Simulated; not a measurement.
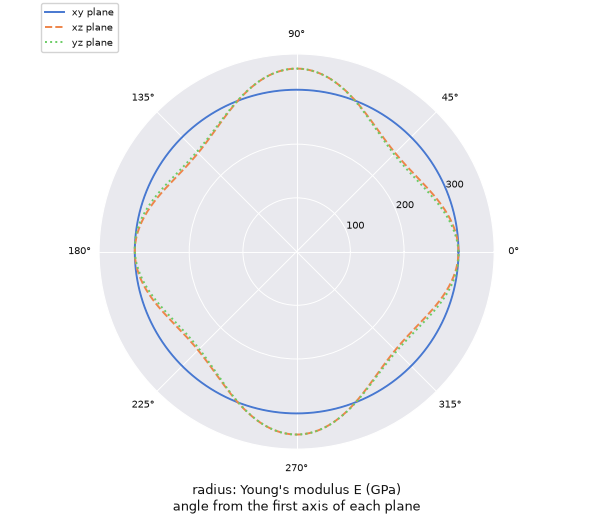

Plotted: Young's modulus as a function of direction in the xy, xz and yz planes.

Computed with an electronic-structure code: elastic stress-strain coefficients at zero temperature from small strains of the given cell, Voigt order xx yy zz yz xz xy, Cartesian axes of the cell vectors; plane waves with PAW datasets, Γ-centred k mesh. Level: PBE, no spin polarisation.

**For which of these solids was it computed?**
A. ScAl₂, Fd-3m (No. 227), 18.2 Å³/atom, ions clamped
B. AlGaN₂, P3m1 (No. 156), 11.0 Å³/atom, ions relaxed
C. Ru, P6_3/mmc (No. 194), 13.5 Å³/atom, ions relaxed

B, AlGaN₂: E along x, y, z: 301, 301, 341 GPa. The others give: Ru, E along x, y, z: 519, 519, 597 GPa; ScAl₂, E along x, y, z: 173, 173, 173 GPa.

For Ru, limits of the calculation: metal sensitive to the k mesh.

For ScAl₂, limits of the calculation: metal sensitive to the k mesh.

Time and hardware: 3 timed runs behind this (PBE elastic-constant; inputs of 2 to 6 atoms) took 9.9 s to 11 min of wall time each, on 1 to 2 threads of AMD EPYC 9R45 (Zen 5) or Intel Xeon Platinum 8259CL (Skylake/Cascade Lake). The hosts were shared with other jobs. The program was a development build.
